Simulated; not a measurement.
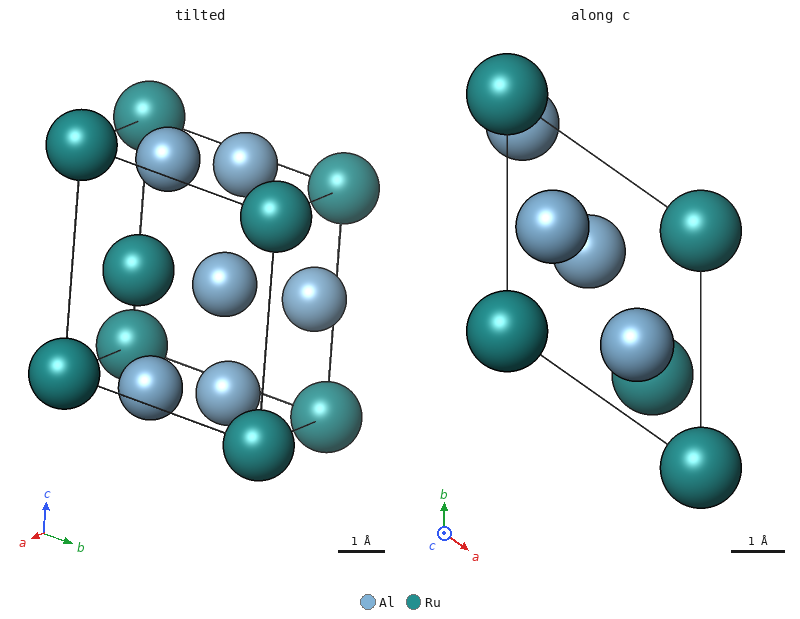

Spheres-only representation of a periodic structure, projected slightly off an axis and along the c axis. Lines trace the edges of the unit cell.

Describe this structure.

Formula: Al2Ru. The structure is triclinic, space group P1. In the cell are 4 Al, 2 Ru, which makes 2 formula units.

The structure comes from a structure listed in the Materials Project. The cell was then strained or its atoms displaced on purpose. The program was used for an electronic-structure calculation on it.

At this level of theory the cell isn't at rest (compressed, at 5 GPa and force components up to 5.0 eV/Å), so its distances can differ from those at equilibrium, the more so the softer the solid.

Cost: the PBE single point behind this (6 atoms in its input) took 91 s on 2 threads of Intel Xeon at 2.7 GHz, with a peak memory of 1.1 GiB. The host was shared, and the program was a development build.
